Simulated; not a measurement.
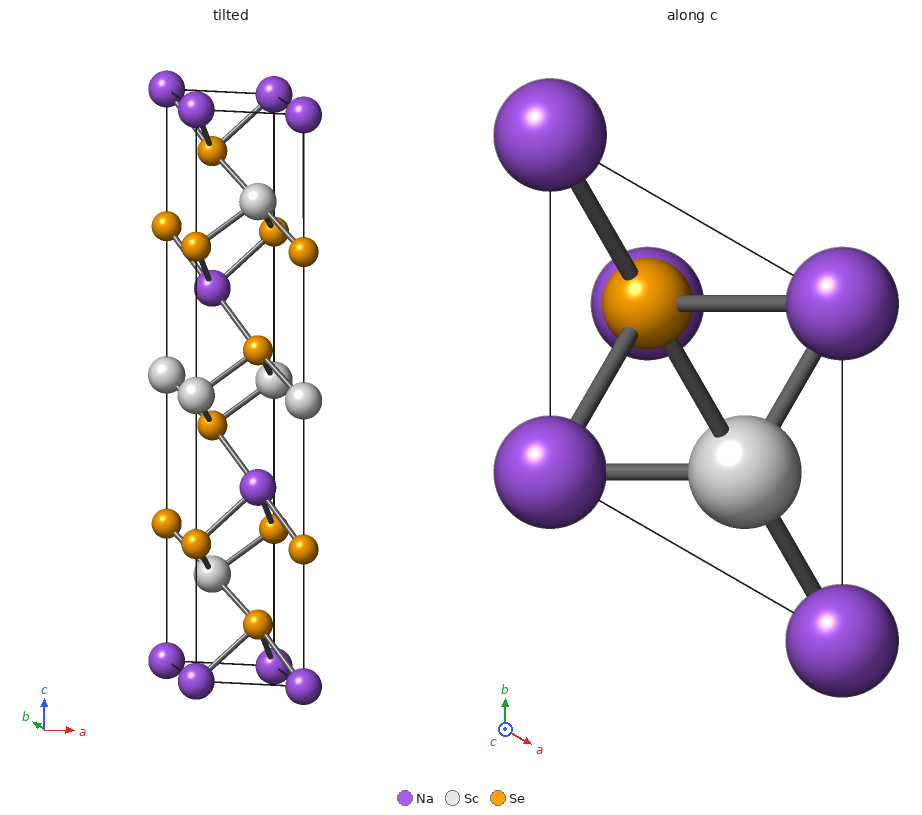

Crystal structure, ball-and-stick style, seen slightly off an axis and along the c axis. The conventional unit cell is drawn as a box. Cell: a = 3.93 Å, b = 3.93 Å, c = 20.63 Å, α = 90.00°, β = 90.00°, γ = 120.00°.

Provenance: a structure as deposited in the Crystallography Open Database, scaled to 98.5 % of the listed volume. A relaxation with DFT, PAW plane waves, r2SCAN gave the geometry drawn.

What structure is drawn here?

Answer. The structure is one of NaScSe₂. The lattice is rhombohedral (trigonal R) and the space group R-3m (No. 166). Prototype: α-NaFeO₂ type. Cell content: 3 Na, 3 Sc, 6 Se, that is 3 formula units. The neighbours of Na are six Se in a distorted octahedral arrangement at about 3.0 Å. The coordination shell of Sc holds six Se in an octahedral arrangement at about 2.7 Å. About every Se there are three Na and three Sc in a distorted octahedral arrangement (about 3.0 Å to Na, 2.7 Å to Sc). With all bonds counted the structure is a three-dimensional framework. Leaving out the bonds to Na, what remains is ScSe2 layers parallel to (001).

Run with DFT, PAW plane waves, r2SCAN and these settings: E_cut = 500 eV, k-points about 0.31 Å⁻¹ apart, cold smearing of 0.017 eV, no spin polarisation.

Classify it as metallic or gapped, with the value.

Answer. A semiconductor at this level, with a gap of 1.65 eV on the k-mesh.

How are the electrons shared out in a Bader analysis?

Answer. Na +0.86 e; Sc +1.83 e; Se -1.34 e.

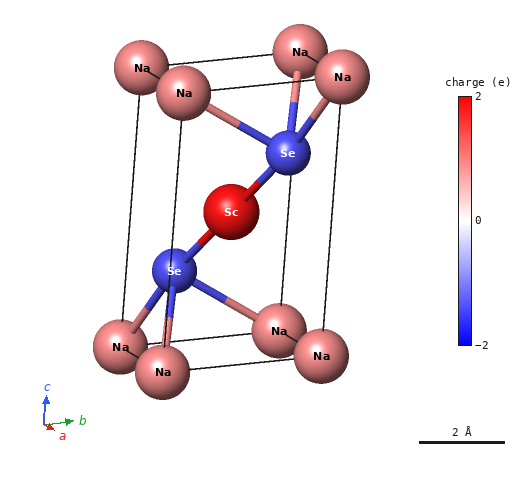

The atoms coloured by those charges. The run's cell of 4 atoms is drawn in a reduced setting, so axes and origin can differ from the first picture.

Does this geometry sit at a stationary point of the energy?

Answer. Yes. All forces vanish to within 0.01 eV/Å. The pressure is 0.0 GPa, close to zero.

The run behind this (4 atoms in its input) took 1.9 min (wall time) on 2 threads of Arm Neoverse N1, with a peak memory of 1.2 GiB. The command was `dft run input.yaml --threads 2 --pin off --max-ram 2560MiB --backend cpu --events-out ev --progress --plain --runs-dir out`. The host was shared, and the program was a development build.
